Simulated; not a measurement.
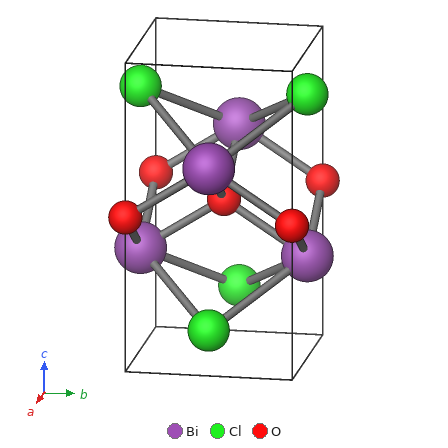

System: BiClO, space group P4/nmm (No. 129). The picture shows the cell.

The given structure:
```
CELL_PARAMETERS angstrom
3.88551 0.00000 0.00000
0.00000 3.88551 0.00000
0.00000 0.00000 7.34890
ATOMIC_POSITIONS crystal
Bi 0.00000 0.50000 0.67096
Bi 0.50000 0.00000 0.32904
Cl 0.50000 0.00000 0.85280
Cl 0.00000 0.50000 0.14720
O 0.50000 0.50000 0.50000
O 0.00000 0.00000 0.50000
```

Calculation: Born effective charges by linear response at the zone centre, in units of the proton charge, Cartesian axes of the given cell; plane-wave DFT, no spin polarisation. Level: PBE.

k mesh 6×6×4; occupations fixed; potentials built-in PAW; wave cutoff 420 eV; density cutoff 1680 eV; program settings xc grid level 2, xc grid task dfpt_response.

Predict the mean Born effective charge of each atom. The cases: Bi 1; Bi 2; Cl 1; Cl 2; O 1; O 2.

Bi 1 and Bi 2 share the largest size, 4.77 e, and the charges add up to 0.00 e. Bi 1 and Bi 2 are equally anisotropic; for Bi 1: its diagonal components run from 3.56 to 5.38 e. The Born charge xx, in e, is 5.377 for Bi 1, 5.377 for Bi 2, −2.082 for Cl 1, −2.082 for Cl 2, −3.296 for O 1 and −3.296 for O 2. The Born charge zz, in e, is 3.564 for Bi 1, 3.564 for Bi 2, −1.456 for Cl 1, −1.456 for Cl 2, −2.109 for O 1 and −2.109 for O 2.

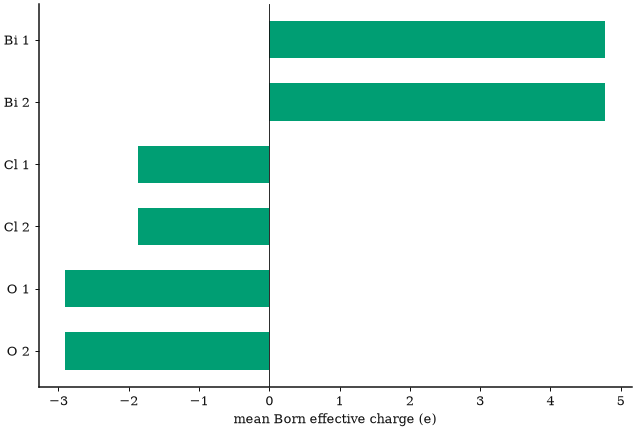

Limits of the calculation: spin-orbit coupling left out, heavy elements.

Timing: the PBE phonon run behind this took 5.4 min on 2 threads of Intel Xeon at 2.5 GHz (Skylake/Cascade Lake), with a peak memory of 1.2 GiB. Launch command: `dft run input.yaml --threads 2 --pin off --max-ram 5632MiB --backend cpu --events-out ev --progress --plain --runs-dir out`. The host was shared, and the program was a development build.
